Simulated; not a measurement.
# Geometry relaxation, with input and output: ZrO$_{2}$

ZrO$_{2}$ (9 atoms in the cell), computed with DFT PBE, scalar-relativistic, plane waves, PAW, no spin polarisation.

The structure derives from a Materials Project entry. It belongs to a series of runs on one base structure; here: 0 of 3 Zr sites taken by Si, cell and atoms relaxed. Figures and captions count atoms from 1; the log counts them from 0 in places.

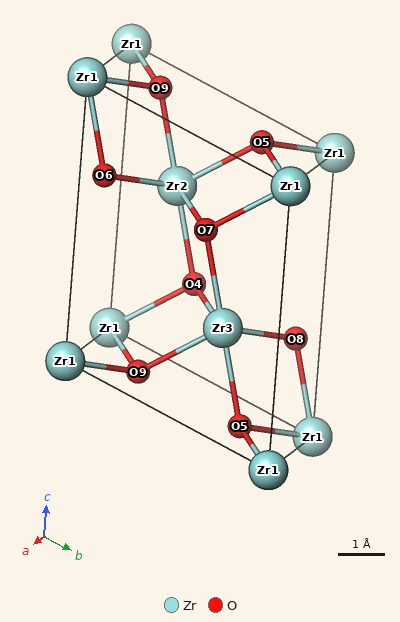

*The starting structure (ball-and-stick view of the cell of the calculation, seen slightly off an axis; atoms are numbered from 1 in the order of the input). An atom can appear more than once, as a periodic image.*

Near neighbours in the periodic cell (some may lie outside the picture): Zr has 8 O at 2.22 Å; O has 4 Zr at 2.22 Å.

## Key numbers

- outcome: converged
- space group (tolerance 0.01 Å): Fm-3m (225)
- electrons treated: 72
- free energy: −15971.4609 eV
- Fermi energy: 13.565 eV
- gap on the k-point mesh: 3.32 eV
- pressure: 0.00 GPa
- final volume: 100.42 Å³
- largest force (length of the vector) at the end: under 0.001 eV/Å
- final cell: a = 3.617 Å, b = 5.116 Å, c = 6.266 Å, α = 114.09°, β = 106.78°, γ = 90.00°
- hardware: 2 threads of AMD EPYC (Zen 5), 32 GiB of memory available, shared host
- wall time: 7.3 s (CPU time 14 s)
- peak memory: 0.68 GiB

## The input
```yaml
crystal:
  lattice:
    - [0.0, 2.5579141815, -2.5579141815]
    - [5.115828363, 0.0, 0.0]
    - [-2.5579141815, -5.115828363, -2.5579141815]
  atoms:
    - { symbol: Zr, position: [1.0, 0.0, 1.0] }
    - { symbol: Zr, position: [0.3333333333, 0.3333333333, 0.6666666667] }
    - { symbol: Zr, position: [0.6666666667, 0.6666666667, 0.3333333333] }
    - { symbol: O, position: [0.1666666667, 0.4166666667, 0.3333333333] }
    - { symbol: O, position: [0.5, 0.75, 0.0] }
    - { symbol: O, position: [0.8333333333, 0.0833333333, 0.6666666667] }
    - { symbol: O, position: [0.8333333333, 0.5833333333, 0.6666666667] }
    - { symbol: O, position: [0.1666666667, 0.9166666667, 0.3333333333] }
    - { symbol: O, position: [0.5, 0.25, 0.0] }
basis:
  ecutwfc: 420
kpoints:
  mp_grid: { grid: [8, 8, 8] }
hamiltonian:
  xc: pbe
scf:
  occupations: { method: gaussian, width: 0.02 }
output:
  forces: true
  stress: true
  eigenvalues: true
relax:
  adjacent_minimum: "off"
  f_tol: 0.015
  max_steps: 60
  cell: { stress_tol: 0.15 }
```

Command:
```bash
dft run input.yaml --threads 2 --pin off --max-ram 5120MiB --backend cpu --events-out ev --progress --plain --runs-dir out
```

## Output
```
Engine: dft, x86_64-unknown-linux-gnu
Pseudopotentials: kind: paw
Pseudopotential: Zr, paw, valence charge 12, recommended cutoff 420 eV (normal), Zr.paw
Pseudopotential: O, paw, valence charge 6, recommended cutoff 420 eV (normal), O.paw
Functional definition: PBE
  parameter kappa = 0.804
  parameter beta = 0.06672455060314922
  exchange = pbe_x(kappa = kappa, mu = beta*pi^2/3)
  correlation = pbe_c(beta = beta)
Crystal: 9 atoms, lattice volume = 100.417 Å³
Basis set: ecut = 420 eV, 1961 PW (Γ), exchange–correlation on 50×72×90 points (8 copies of the dense FFT grid, shifted against one another)
Bands: 45, of which v1, the nominal top of the filled ones, is band 36 counted from 1 (35 counted from 0)
Symmetry: 24 space group operations
Space group: Fm-3m (ITA 225), of the structure as read, at distance tolerance 4.6e-5 Å
k-points: 95 of 512
Non-local potential: Zr, projectors of the file, l = 0: 3, l = 1: 2, l = 2: 2, l = 3: 2
Non-local potential: O, projectors of the file, l = 0: 2, l = 1: 2, l = 2: 1
PAW form: soft (Blöchl's): semilocal exchange-correlation on the pseudo side does not see the compensation charge
PAW one-centre angular grid: Zr, 590 points (default); XC on 64 Gauss nodes
PAW one-centre angular grid: O, 110 points (default); XC on 64 Gauss nodes
Initial density: superposition of atomic densities (neutral atoms: chi_scale 0, normalization atom), corrected by the library's trained network
Initial wavefunctions: pseudopotential atomic-orbital guess
Functional: x = pbe(κ = 0.804, μ = 0.2195149727645171), c = pbe(β = 0.06672455060314922)
SCF iter   1: F=—  HF=-15971.461905 eV  |F-HF|=—  |Δ(HF+E_count)|=         —  Δρ=2.17e-3  dr2=3.26e-3  ethr=1.77e-3  ⟨swp⟩=6.1  Hψ=16580  notcnv=0
preconditioner: auto → Resta (q_TF=auto, 2.581 Å⁻¹)  ε∞=4.3  [insulator: Δε(μ)=3.350 eV  Ē_g=16.534 eV  σ=0.020 eV  W_gap=1.00  n_scr=34 (ndim 8)  ℏωp=30.1 eV  f_vac=0.025  D(μ)=0.00/eV (n_scr^D=0)  ε∞_Penn≈4.3]
SCF iter   2: F=—  HF=-15971.460609 eV  |F-HF|=—  |Δ(HF+E_count)|=   1.30e-3  Δρ=8.56e-4  dr2=2.79e-4  ethr=4.53e-6  ⟨swp⟩=2.0  Hψ=9018  notcnv=0  defer=283
SCF iter   3: F=—  HF=-15971.460710 eV  |F-HF|=—  |Δ(HF+E_count)|=   1.01e-4  Δρ=4.46e-4  dr2=6.75e-5  ethr=3.87e-7  ⟨swp⟩=2.0  Hψ=5995  notcnv=0  defer=283
SCF iter   4: F=—  HF=-15971.460838 eV  |F-HF|=—  |Δ(HF+E_count)|=   1.29e-4  Δρ=1.47e-4  dr2=9.34e-6  ethr=9.37e-8  ⟨swp⟩=2.5  Hψ=7328  notcnv=0  defer=283
SCF iter   5: F=—  HF=-15971.460855 eV  |F-HF|=—  |Δ(HF+E_count)|=   1.71e-5  Δρ=2.25e-5  dr2=3.93e-7  ethr=1.30e-8  ⟨swp⟩=2.0  Hψ=7127  notcnv=0  defer=283
SCF iter   6: F=-15971.460856 eV  HF=-15971.460856 eV  |F-HF|=1.30e-8  |Δ(HF+E_count)|=   5.46e-7  Δρ=2.82e-6  dr2=9.57e-9  ethr=1.39e-10  ⟨swp⟩=8.5  Hψ=17841  notcnv=0
SCF 1 converged in 6 iterations: F = -15971.460856 eV  dr2 = 9.57e-9
  greatest PAW one-centre occupation: 0.995 electrons in one spin orbital (limit 2), on the Zr atom at site 2 (counted from 0), in its partial waves of l = 0
relax step   1: F+E_penalty+E_count = -15971.46085602 eV  Δ(F+E_penalty+E_count) = +0.000e0 eV  max|allowed force component| = 8.042e-6 eV/Å  Δτ_max = 0.0000 Å  P = +0.003 GPa  Ω = 100.417 Å³  (6 SCF iters, dr2 threshold 1.00e-7 eV, accepted)
Initial density: handed on by an earlier stage of this run
Initial wavefunctions: pseudopotential atomic-orbital guess (no wavefunctions were taken with the density)
iter 1 solved again at ethr=3.89e-9 eV; its pass at ethr=3.10e-3 eV (dr2=2.80e-6 eV) is discarded
SCF iter   1: F=—  HF=-15971.460830 eV  |F-HF|=—  |Δ(HF+E_count)|=         —  Δρ=2.83e-6  dr2=9.68e-9  ethr=3.89e-9  ⟨swp⟩=4.5  Hψ=30635  notcnv=0
preconditioner: auto → Resta (q_TF=auto, 2.581 Å⁻¹)  ε∞=4.3  [insulator: Δε(μ)=3.317 eV  Ē_g=16.520 eV  σ=0.020 eV  W_gap=1.00  n_scr=34 (ndim 8)  ℏωp=30.1 eV  f_vac=0.025  D(μ)=0.00/eV (n_scr^D=0)  ε∞_Penn≈4.3]
SCF iter   2: F=—  HF=-15971.460856 eV  |F-HF|=—  |Δ(HF+E_count)|=   2.63e-5  Δρ=1.84e-6  dr2=4.58e-9  ethr=1.34e-11  ⟨swp⟩=2.1  Hψ=7493  notcnv=0
SCF iter   3: F=-15971.460856 eV  HF=-15971.460856 eV  |F-HF|=6.91e-11  |Δ(HF+E_count)|=   8.67e-9  Δρ=8.39e-7  dr2=5.12e-10  ethr=1.13e-12  ⟨swp⟩=3.7  Hψ=17971  notcnv=0
SCF 2 converged in 3 iterations: F = -15971.460856 eV  dr2 = 5.12e-10
relax step   2: F+E_penalty+E_count = -15971.46085603 eV  Δ(F+E_penalty+E_count) = -3.092e-9 eV  max|allowed force component| = 8.033e-6 eV/Å  Δτ_max = 0.0000 Å  P = +0.003 GPa  Ω = 100.417 Å³  stress off target by 4.05e-3 GPa  SCF on the basis re-selected at this cell (its energy is not comparable with the rows above)  (3 SCF iters)
basis re-selected at this cell: Δ(F+E_penalty+E_count) = -3.092e-9 eV, ΔP = -0.000 GPa vs the last step (what re-selecting the basis moved, of the pressure what is left beyond the Pulay correction that the steps carried, after the strain that the cell walked since its last selection, with what the two solves' SCF thresholds leave and, on support functions, any second-order correction that the steps lacked; it is no measure of the basis error at this ecutwfc). This SCF's stress stands 4.05e-3 GPa from its target on what of the cell is left free (relax.cell.stress_tol is 1.50e-1 GPa) and its largest allowed force component is 8.03e-6 eV/Å (relax.f_tol is 1.50e-2 eV/Å): within both
SCF converged after 3 iterations
Free energy (F): -15971.460856 eV
Harris-Foulkes:  -15971.460856 eV  (|F-HF|=6.91e-11)
Internal energy: -15971.460856 eV  (E = F + TS)
E sigma→0 (E₀):  -15971.460856 eV
Fermi energy:    13.565403 eV
--- Per-component energies (eV) ---
  E_band       = -199.957147
  E_kinetic    = 2059.778538
  E_local      = -3455.019207  (includes V_loc(G=0)·N_el)
  E_nonlocal   = 513.304277
  E_hartree    = 1139.555366
  E_xc         = -935.308611
  E_vxc        = -1147.740839  (∫ρ·V_xc dr)
  E_paw        = -9806.135852  (= ΣΔE_a)
  E_vpaw       = -449.405260  (= ΣTr[D̂ρ^β])
  E_aug_tail   = 0.014957  (compensation charges beyond the density's cutoff)
  E_ewald      = -5487.650324
  E_smearing   = -0.000000  (= −TS)
  E_closure    = 0.000000  (closes the sum)
  Σ components = -15971.460856   (vs F -15971.460856, Δ=0.00e0)
--- Forces (eV/Å), atoms counted from 1 ---
  atom   1  Zr     0.00000000     0.00000000     0.00000000
  atom   2  Zr     0.00000000     0.00000000     0.00000000
  atom   3  Zr     0.00000000    -0.00000000     0.00000000
  atom   4  O      0.00000803     0.00000000    -0.00000000
  atom   5  O      0.00000803     0.00000000    -0.00000000
  atom   6  O      0.00000803     0.00000000    -0.00000000
  atom   7  O     -0.00000803    -0.00000000     0.00000000
  atom   8  O     -0.00000803    -0.00000000     0.00000000
  atom   9  O     -0.00000803    -0.00000000     0.00000000
  max |Σ_I F_I| component: 1.16e-17 eV/Å
--- Stress (GPa, compression-positive) ---
        0.002983       0.000000       0.000000
        0.000000       0.003619      -0.000431
        0.000000      -0.000431       0.003619
  P = ⅓ Tr σ = 0.0034 GPa (0.034 kbar)
--- Band table (eV; the first three rows and the last of 95) ---
  k-point 0: bands = ["-36.2470", "-36.1930", "-36.1930", "-14.5236", "-14.5236", "-14.4703", "-14.4703", "-14.1749", "-14.1749", "-14.0640", "-14.0640", "-14.0640", "-6.2184", "-4.7128", "-4.7128", "-4.4118", "-4.4118", "-3.7137", "6.7631", "6.7631", "6.7631", "6.9909", "6.9909", "8.2640", "8.2640", "8.9582", "8.9582", "9.2934", "9.2934", "10.8266", "10.8266", "11.2710", "11.2710", "11.3791", "11.3791", "11.3791", "15.2240", "15.2240", "15.8085", "15.8085", "16.5714", "16.5714", "18.1993", "18.1993", "18.3740"]
  k-point 1: bands = ["-36.2451", "-36.1973", "-36.1907", "-14.6152", "-14.5189", "-14.4242", "-14.3941", "-14.1957", "-14.1523", "-14.0947", "-14.0697", "-14.0657", "-6.1536", "-4.7637", "-4.7370", "-4.4515", "-4.3405", "-3.7619", "6.6704", "6.8021", "6.8115", "6.8918", "7.1925", "8.3362", "8.4300", "8.8161", "8.8655", "9.1108", "9.7338", "10.5606", "10.7060", "11.1862", "11.2125", "11.2396", "11.3896", "11.5791", "15.2872", "15.3443", "15.7084", "15.8759", "16.5598", "16.5689", "17.9349", "18.4047", "18.4769"]
  k-point 2: bands = ["-36.2396", "-36.2038", "-36.1897", "-14.6889", "-14.5249", "-14.3272", "-14.3127", "-14.2126", "-14.1776", "-14.1301", "-14.0880", "-14.0710", "-5.9724", "-4.9057", "-4.8012", "-4.4391", "-4.2631", "-3.8911", "6.3600", "6.9072", "6.9550", "7.2575", "7.2588", "8.3409", "8.5287", "8.7980", "8.8157", "9.3365", "9.9408", "10.0949", "10.5594", "10.7916", "10.8901", "11.3013", "11.4152", "11.7831", "15.4335", "15.6318", "15.6612", "15.8334", "16.5144", "16.5640", "17.7250", "18.5112", "18.7001"]
  k-point 94: bands = ["-36.2002", "-36.2002", "-36.1894", "-14.6608", "-14.6608", "-14.5007", "-14.5007", "-14.2309", "-14.2267", "-14.2267", "-14.1464", "-14.1464", "-5.0813", "-5.0813", "-4.5213", "-4.5213", "-4.2016", "-4.2016", "7.2302", "7.3095", "7.5309", "7.5309", "7.9884", "7.9884", "8.7768", "8.7768", "9.5558", "9.5558", "9.9987", "9.9987", "10.1350", "10.1350", "10.5482", "10.6824", "10.6824", "11.7096", "15.8953", "15.8953", "16.0594", "16.0594", "16.2832", "16.4115", "17.8656", "17.8656", "18.0637"]
--- Relaxed structure (1 steps of the walk, 1 accepted, 1 SCFs on fresh bases) ---
  F+E_penalty+E_count = -15971.46085603 eV   max|allowed force component| = 8.033e-6 eV/Å   (the final SCF, on the basis selected at the relaxed cell)
  cell:  # Å, volume = 100.4174 Å³
    - [0.0, 2.5579141815, -2.5579141815]
    - [5.115828363, 0.0, 0.0]
    - [-2.5579141815, -5.115828363, -2.5579141815]
  atoms:
    - { symbol: Zr, position: [1.0, -5.551115123125783e-17, 1.0] }
    - { symbol: Zr, position: [0.3333333333333333, 0.3333333333333333, 0.6666666666666666] }
    - { symbol: Zr, position: [0.6666666666666666, 0.6666666666666667, 0.33333333333333326] }
    - { symbol: O, position: [0.16666666666666666, 0.41666666666666663, 0.3333333333333333] }
    - { symbol: O, position: [0.5, 0.75, 0.0] }
    - { symbol: O, position: [0.8333333333333334, 0.08333333333333331, 0.6666666666666666] }
    - { symbol: O, position: [0.8333333333333334, 0.5833333333333333, 0.6666666666666666] }
    - { symbol: O, position: [0.16666666666666666, 0.9166666666666667, 0.3333333333333333] }
    - { symbol: O, position: [0.5, 0.25, 0.0] }
```

## Trajectory as extended XYZ (Å, eV, eV/Å), 2 frames, from step=1 to step=2
```
9
Lattice="0.0000 2.5579 -2.5579 5.1158 0.0000 0.0000 -2.5579 -5.1158 -2.5579" Properties=species:S:1:pos:R:3:forces:R:3 step=1 energy=-15971.46086 pressure_GPa=0.00
Zr   -2.5579   -2.5579   -5.1158    0.0000   0.0000   0.0000
Zr    0.0000   -2.5579   -2.5579    0.0000   0.0000   0.0000
Zr    2.5579    0.0000   -2.5579    0.0000   0.0000   0.0000
O     1.2790   -1.2790   -1.2790    0.0000   0.0000   0.0000
O     3.8369    1.2790   -1.2790    0.0000   0.0000   0.0000
O    -1.2790   -1.2790   -3.8369    0.0000   0.0000   0.0000
O     1.2790   -1.2790   -3.8369    0.0000   0.0000   0.0000
O     3.8369   -1.2790   -1.2790    0.0000   0.0000   0.0000
O     1.2790    1.2790   -1.2790    0.0000   0.0000   0.0000
9
Lattice="0.0000 2.5579 -2.5579 5.1158 0.0000 0.0000 -2.5579 -5.1158 -2.5579" Properties=species:S:1:pos:R:3:forces:R:3 step=2 energy=-15971.46086 pressure_GPa=0.00
Zr   -2.5579   -2.5579   -5.1158    0.0000   0.0000   0.0000
Zr    0.0000   -2.5579   -2.5579    0.0000   0.0000   0.0000
Zr    2.5579    0.0000   -2.5579    0.0000   0.0000   0.0000
O     1.2790   -1.2790   -1.2790    0.0000   0.0000   0.0000
O     3.8369    1.2790   -1.2790    0.0000   0.0000   0.0000
O    -1.2790   -1.2790   -3.8369    0.0000   0.0000   0.0000
O     1.2790   -1.2790   -3.8369    0.0000   0.0000   0.0000
O     3.8369   -1.2790   -1.2790    0.0000   0.0000   0.0000
O     1.2790    1.2790   -1.2790    0.0000   0.0000   0.0000
```

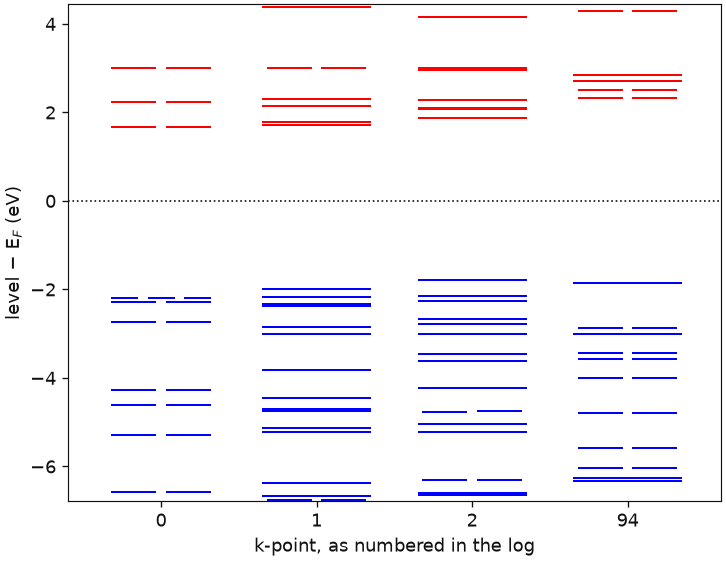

*Kohn–Sham levels near the Fermi level (dotted) at the few k-points that the log prints; levels within 0.02 eV of each other stand side by side.*

Among these points the highest filled and lowest empty levels are 3.44 eV apart; the gap on the full mesh, 3.32 eV, has an edge at a point that isn't printed.
